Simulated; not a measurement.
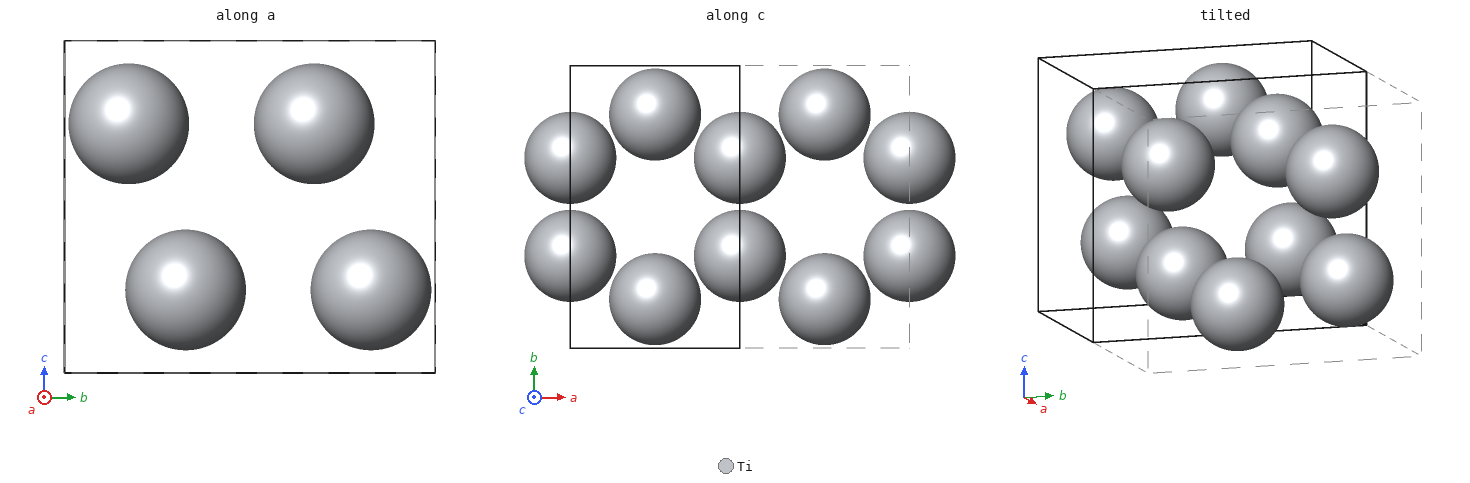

Shown here is a spheres-only view of the crystal, taken along the a axis, along the c axis and slightly off an axis. One conventional unit cell is drawn solid; the view covers 2×1×1 cells.

Give a description of the structure.

The element is titanium. Symmetry: Cmcm (No. 63), base-centred orthorhombic lattice. The cell holds four atoms. About every Ti there are twelve Ti in a distorted anticuboctahedral arrangement.

Starting structure: a structure based on an entry of the Crystallography Open Database. It was relaxed with DFT PBE, scalar-relativistic, plane waves, PAW under a constraint or pressure on the cell, so some stress remains.

Run time: a run of the PBE cell relaxation behind this (10 atoms in its input) needed 59 s (wall time) on 8 threads of Arm Neoverse V1, with a peak memory of 1.5 GiB. The host was shared with other jobs. The program was a development build.
